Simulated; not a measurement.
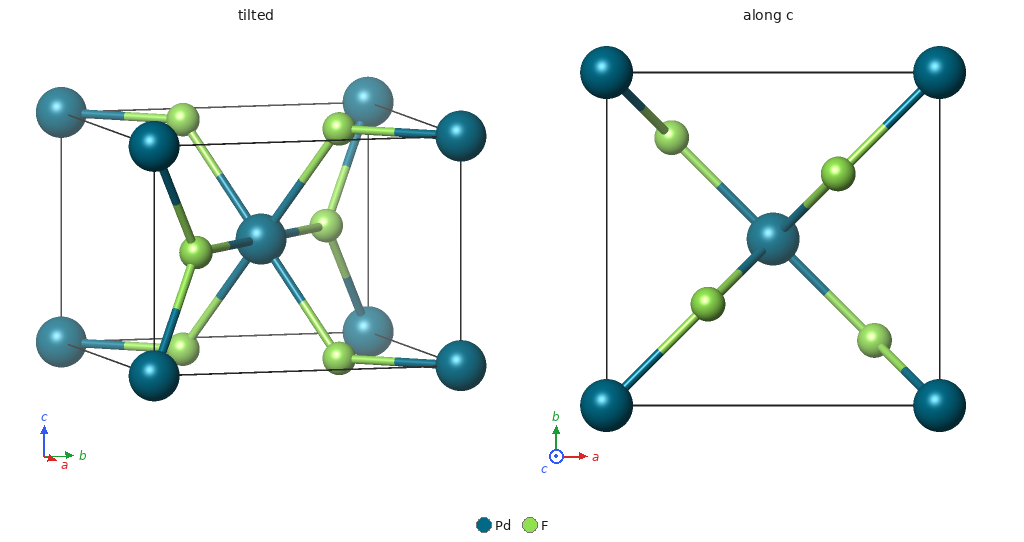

The crystal in a ball-and-stick representation, seen slightly off an axis and along the c axis. The outline marks the conventional unit cell.

Unit-cell dimensions: a = 4.813 Å, b = 4.813 Å, c = 3.468 Å, α = 90.00°, β = 90.00°, γ = 90.00°.

Bond cut-offs: F–Pd up to 2.55 Å (cut-off distances).

Q: Read off the composition.

A: PdF₂. The cell holds 2 Pd, 4 F, counting shared atoms by their share.

Q: Which prototype does it follow?

A: Rutile.

Q: What is F bonded to?

A: Three Pd at about 2.1 to 2.2 Å.

Q: Give the coordination environment of Pd.

A: Six F in a distorted octahedral arrangement at about 2.1 to 2.2 Å.

Q: In how many dimensions do the bonds extend?

A: The bonds build a three-dimensional framework.

The structure was taken from a structure as deposited in the Crystallography Open Database. Earlier steps of the study may have refined or changed the cell and positions. It went into a calculation with the program.

The PBEsol single point behind this (6 atoms in its input) took 55 s (wall time) on one thread of Arm Neoverse V1, with a peak memory of 0.69 GiB. The host was shared with other jobs. The program was a development build.
